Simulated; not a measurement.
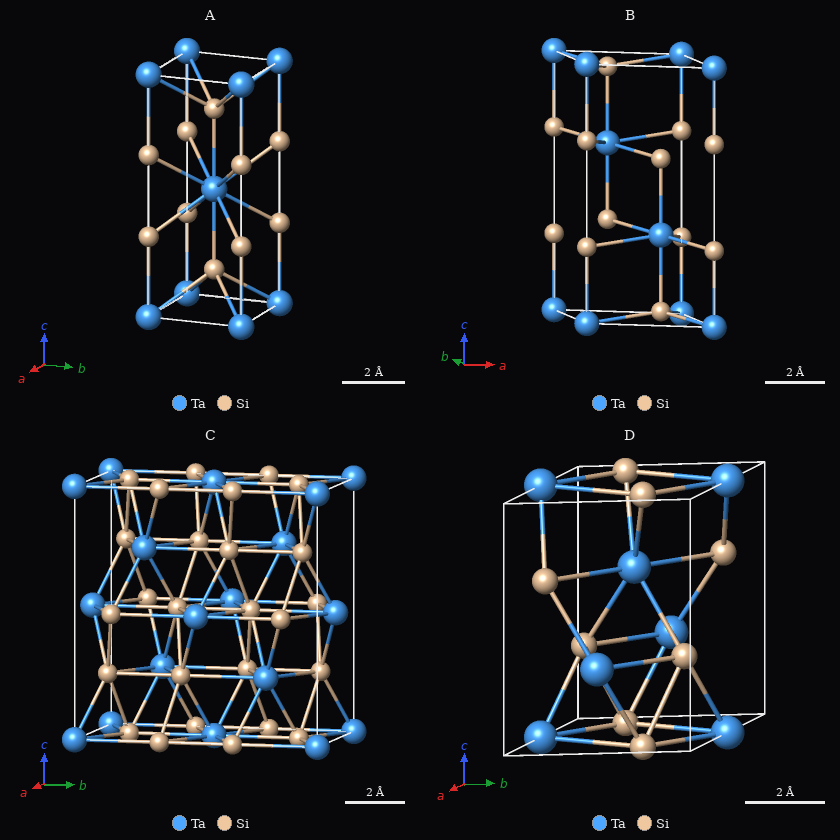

Four structures of TaSi2, each relaxed to rest (conventional cells in solid outline, small ones repeated, each panel with its own scale). Method: DFT PBE, scalar-relativistic, plane waves, PAW, without spin polarisation.

### Name the structure in each panel.

A: 6 atoms a cell on a body-centred tetragonal lattice, I4/mmm; B: 9 atoms a cell on a rhombohedral (trigonal R) lattice, R-3m; C: 24 atoms a cell on a face-centred orthorhombic lattice, Fddd; D: 9 atoms a cell on a primitive hexagonal lattice, P6_422.

### Which of these is lowest in energy, and how far above it do the others lie?

D, then C (+32 meV/atom), A (+71 meV/atom) and B (+841 meV/atom), energies at zero smearing.

### Collect the results in a table.

| panel | structure | E − E(lowest) (meV/atom) | volume (Å³/atom) | gap (eV) |
| --- | --- | --- | --- | --- |
| D | P6_422 | 0 | 14.7 | metal |
| C | Fddd | 32 | 14.8 | metal |
| A | I4/mmm | 71 | 14.8 | metal |
| B | R-3m | 841 | 17.6 | metal |

Some of these may be structure types tried for this composition rather than known phases, and the most stable form need not be among them. Gaps are taken on the k-mesh, the band path or extra points of each run.

Wall times: PBE cell relaxation (3 runs, 3 to 6 atoms), 24 s to 4.2 min each; PBE single point (9 atoms), 2.6 min. They ran on one thread of Intel Xeon 6975P-C (Granite Rapids) or Intel Xeon at 2.5 GHz (Skylake/Cascade Lake). This isn't a like-for-like benchmark. The hosts were shared, so the times are rough. The program was a development build.
